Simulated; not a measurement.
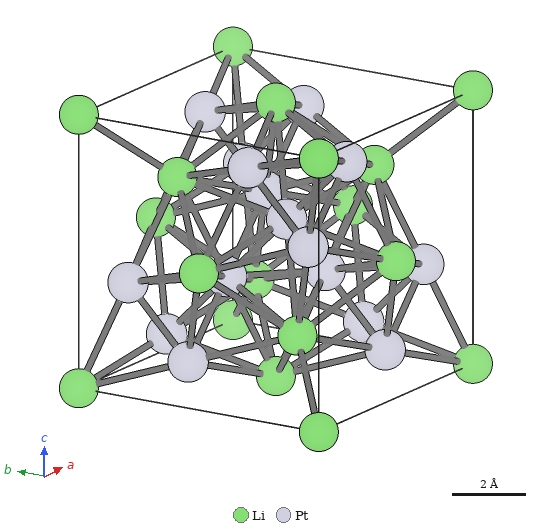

Shown here is a ball-and-stick view of the crystal, taken from a general direction. The box is the conventional unit cell; atoms on or close to its faces, edges and corners are drawn wherever they repeat.

The composition is LiPt2.

### Which prototype does it follow?

Cubic Laves phase (C15, MgCu₂ type).

### To which atoms is each Pt bonded?

Each Pt has six Li and six Pt (about 3.3 Å to Li, 2.8 Å to Pt).

### Is the bonded network molecular, chain-like, layered or three-dimensional?

The bonds build a three-dimensional framework.

The initial geometry was a structure as deposited in the Crystallography Open Database. The cell was then strained or its atoms displaced on purpose. A calculation with the program used it as input.

At this level of theory the cell isn't at rest (stretched, at -19 GPa), so its distances can differ from those at equilibrium, the more so the softer the solid.

Timing: the PBEsol single point behind this (6 atoms in its input) took 9.8 s on one thread (processor not recorded). The program was a development build.
